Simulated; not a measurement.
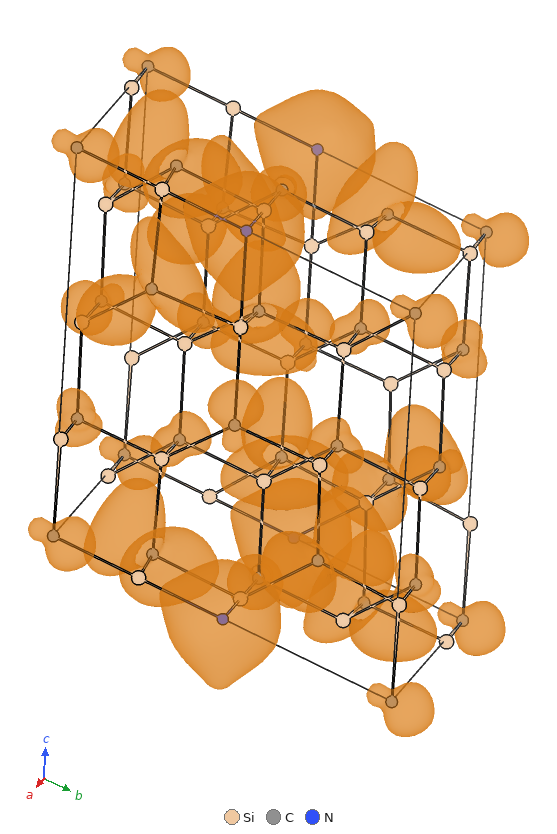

Figure. Si16C16N (cell with a defect). Isosurface of the spin density at +0.015 e/Å³ (orange), seen slightly off an axis. Sticks mark near contacts.

Spin-polarised.

These are results of DFT PBE, scalar-relativistic, plane waves, PAW, not measurements.

In a PAW calculation such maps are meaningful between the atoms, not at the nuclei.

```cif
data_structure
_symmetry_space_group_name_H-M 'P 1'
_symmetry_Int_Tables_number 1
_cell_length_a 7.5859
_cell_length_b 7.5859
_cell_length_c 7.5859
_cell_angle_alpha 109.471
_cell_angle_beta 109.471
_cell_angle_gamma 109.471
_cell_volume 336.05
loop_
_atom_site_label
_atom_site_type_symbol
_atom_site_fract_x
_atom_site_fract_y
_atom_site_fract_z
_atom_site_occupancy
Si1 Si 0.00062 0.25307 0.99929 1
Si2 Si 0.25320 0.25056 0.74786 1
Si3 Si 0.00061 0.50199 0.75029 1
Si4 Si 0.49658 0.24940 0.49527 1
Si5 Si 0.25208 0.50198 0.50327 1
Si6 Si 0.00061 0.75346 0.50329 1
Si7 Si 0.74916 0.25053 0.25186 1
Si8 Si 0.50462 0.50199 0.25076 1
Si9 Si 0.24953 0.75092 0.24820 1
Si10 Si 0.00061 0.00602 0.25077 1
Si11 Si 0.75166 0.50198 0.99928 1
Si12 Si 0.50463 0.75344 0.99928 1
Si13 Si 0.25205 0.00600 0.99928 1
Si14 Si 0.74916 0.75458 0.74784 1
Si15 Si 0.49658 0.99796 0.74672 1
Si16 Si 0.74805 0.99798 0.49528 1
C1 C 0.26288 0.50198 0.26154 1
C2 C 0.49959 0.50200 0.99931 1
C3 C 0.26290 0.76428 0.99928 1
C4 C 0.73832 0.50199 0.73696 1
C5 C 0.50060 0.75198 0.74928 1
C6 C 0.25060 0.00200 0.74928 1
C7 C 0.00062 0.50199 0.49821 1
C8 C 0.75062 0.75201 0.49931 1
C9 C 0.50164 0.00301 0.50033 1
C10 C 0.25062 0.25199 0.49930 1
C11 C 0.00062 0.76428 0.26156 1
C12 C 0.75061 0.00199 0.24929 1
C13 C 0.50060 0.25198 0.24929 1
C14 C 0.00060 0.00096 0.99930 1
C15 C 0.73831 0.23970 0.99928 1
C16 C 0.00062 0.23971 0.73699 1
N1 N 0.00056 0.50196 0.99919 1
```

Which atoms carry the moments, and with what signs?

The spin density sits on N: +0.9 μB in one cell of 33 atoms, with smaller moments on other sites: C (up to +0.13 μB): with much of the spin spread outside that site. The cell of the calculation (33 atoms) carries 3.0 μB of net spin moment.

The PBE relaxation behind this (33 atoms in its input) took 36 s (wall time) on 4 threads of Intel Xeon Platinum 8488C (Sapphire Rapids), with a peak memory of 1.2 GiB. The command was `dft run input.yaml --threads 4 --pin off --max-ram 10240MiB --backend cpu --events-out ev --progress --plain --runs-dir out`. The host was shared, so the time is rough. The program was a development build.
